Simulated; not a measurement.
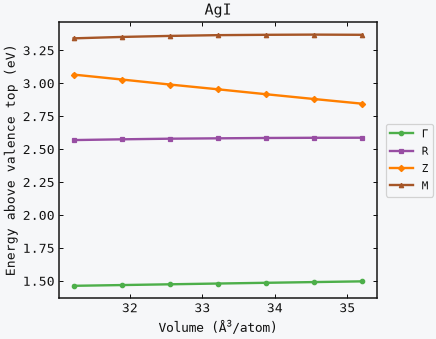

Lowest conduction level at each named k point, counted from the valence-band top at Γ.

System: AgI, space group P4/nmm, 4 atoms in the cell. The cell is scaled at fixed shape and fractional positions. At 33.22 Å³/atom, a = 4.471 Å, c = 6.645 Å (tetragonal axes). Computed with an electronic-structure code: PBE, built-in PAW, no spin polarisation, no spin-orbit coupling, 6×6×4 k mesh, 420 eV cutoff.

How does each level move from 31.22 Å³/atom to 35.21 Å³/atom?

Answer. Γ rises by 0.04 eV, R stays within 0.02 eV, Z falls by 0.22 eV and M rises by 0.03 eV.

Which of these conduction levels is lowest, and does that change?

Answer. The lowest is the one at Γ, over the whole range, so among these points the gap stays direct.

What are the deformation potentials dE/d ln V?

Answer. Straight lines against ln V have slopes of +0.3 eV at Γ, +0.1 eV at R, −1.8 eV at Z and +0.2 eV at M.

The values:
| volume | Γ (eV) | R (eV) | Z (eV) | M (eV) |
| --- | --- | --- | --- | --- |
| 31.22 Å³/atom | 1.46 | 2.57 | 3.07 | 3.34 |
| 31.89 Å³/atom | 1.47 | 2.58 | 3.03 | 3.35 |
| 32.55 Å³/atom | 1.48 | 2.58 | 2.99 | 3.36 |
| 33.22 Å³/atom | 1.48 | 2.58 | 2.96 | 3.37 |
| 33.88 Å³/atom | 1.49 | 2.59 | 2.92 | 3.37 |
| 34.54 Å³/atom | 1.49 | 2.59 | 2.88 | 3.37 |
| 35.21 Å³/atom | 1.50 | 2.59 | 2.85 | 3.37 |

Spin-orbit coupling is left out, which matters for I. LDA, GGA and most meta-GGA functionals understate gaps. The usual form of AgI is wurtzite or zincblende. This functional lacks dispersion, which binds the layers, so the pressure across them comes out too large.

Time and hardware: 7 timed runs behind this (PBE single point; inputs of 4 atoms) took 3.9 to 6.7 s of wall time each (median 4.7 s), on 2 threads of Intel Xeon at 2.7 GHz. Launch command: `dft run input.yaml --threads 2 --pin off --max-ram 5120MiB --backend cpu --events-out ev --progress --plain --runs-dir out`. The hosts were shared, so the times are rough. The program was a development build.
